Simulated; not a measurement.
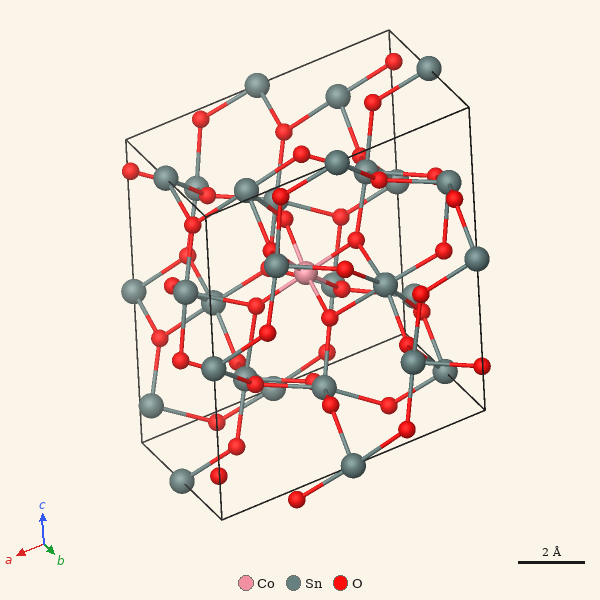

Structure drawing (ball-and-stick), viewed from a general direction. One supercell is framed, with atoms on its boundary repeated. The host is SnO2, in a cell of 48 sites, and the cell carries a charge of +1.

Q: What imperfection does the supercell contain?

A: Cobalt on a tin site (a substitutional impurity). It is bonded to six O in a distorted octahedral arrangement at about 1.9 to 2.0 Å.

All computed values are from DFT PBE, scalar-relativistic, plane waves, PAW. Settings: an energy cutoff of 420 eV, a 2×2×2 sampling of the Brillouin zone, Gaussian smearing of 0.01 eV, collinear spins.

Q: Does the cell have a net magnetic moment?

A: Yes, 2.0 μB in the cell.

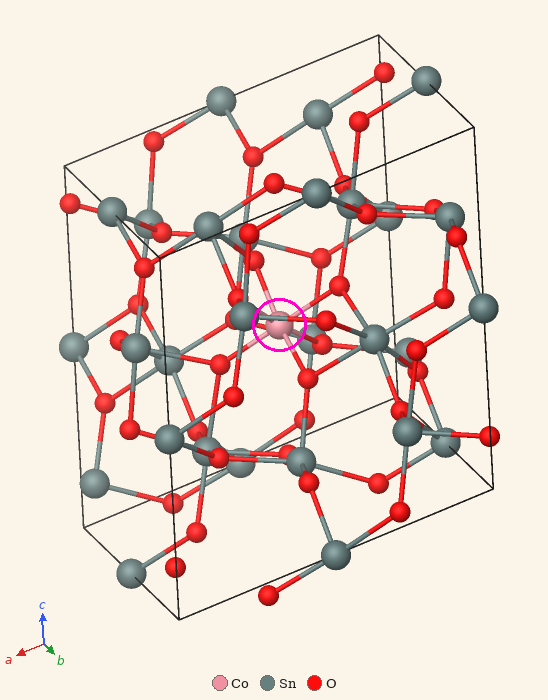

The same cell with a ring at the defect's site.

The atoms were relaxed in the host's cell with the program, DFT PBE, scalar-relativistic, plane waves, PAW.

Timing: the PBE relaxation behind this (48 atoms in its input) took 77 s of wall time on 4 threads of Intel Xeon 6975P-C (Granite Rapids), with a peak memory of 3.4 GiB. The machine was shared with other jobs. The program was a development build.
